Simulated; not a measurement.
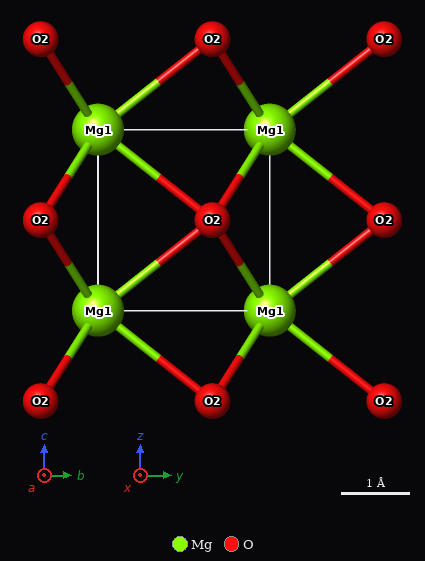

Energy scan for a crystal of MgO (P-6m2), in which the ratio of the cell's length along z to its lengths across, counted as 1 for the reference, is changed at fixed volume (a c/a path), with the atoms kept at their fractional coordinates. x, y and z are the Cartesian axes of the input. The picture shows the reference cell. A ball-and-stick model of the cell of the calculation, seen along the a axis.

These are results of an electronic-structure code, DFT PBE, scalar-relativistic, plane waves, PAW, not measurements. (plane-wave cutoff 420 eV; k-point mesh 12 × 12 × 10; occupations gaussian; smearing width 0.05 eV; no spin polarisation). Energies (free energies at the smearing named) are counted from the relaxed crystal.

Input file:
```yaml
crystal:
  lattice:
    - [2.9377244759, 0.0, 0.0]
    - [-1.468862238, 2.5441440255, 0.0]
    - [0.0, 0.0, 2.6797873418]
  atoms:
    - { symbol: Mg, position: [0.0, 0.0, 0.0] }
    - { symbol: O, position: [0.3333333333, 0.6666666667, 0.5] }
basis:
  ecutwfc: 420
kpoints:
  mp_grid: { grid: [12, 12, 10] }
hamiltonian:
  xc: pbe
scf:
  occupations: { method: gaussian, width: 0.05 }
output:
  forces: true
  stress: true
  eigenvalues: true
  write_density: true
  write_potential: true
  elf: true
  volumetric_format: npy
```

Command:
```bash
dft run input.yaml --threads 1 --pin off --max-ram 2560MiB --backend cpu --events-out ev --progress --plain --runs-dir out
```

Q: Give the energy at each point (the relative ratio: 0.80, 0.85, 0.92, 0.96, 1.00, 1.05, 1.10, 1.20, 1.30).

A:
| axial ratio over its reference value | E − E(ref) (meV/atom) |
| --- | --- |
| 0.80 | 570 |
| 0.85 | 298 |
| 0.92 | 77 |
| 0.96 | 18 |
| 1.00 | 0 |
| 1.05 | 26 |
| 1.10 | 99 |
| 1.20 | 361 |
| 1.30 | 740 |

The lowest computed point lies at the relative ratio 1.00 (0 meV/atom). At the ends of the scan the energy is 570 meV/atom (0.80) and 740 meV/atom (1.30). The distortion keeps the space group P-6m2. At the relative ratio 1.30 the cell of the drawing goes a 2.938 → 2.692 Å, b 2.938 → 2.692 Å, c 2.680 → 3.192 Å. The band gap on the mesh, 3.02 eV in the reference, closes at 1.30.

Timing: 9 of the runs behind this (PBE single point; inputs of 2 atoms) took 1.1 to 1.7 s of wall time each (median 1.3 s), on one thread of Intel Xeon 6975P-C (Granite Rapids). The hosts were shared, so the times are rough. The program was a development build.
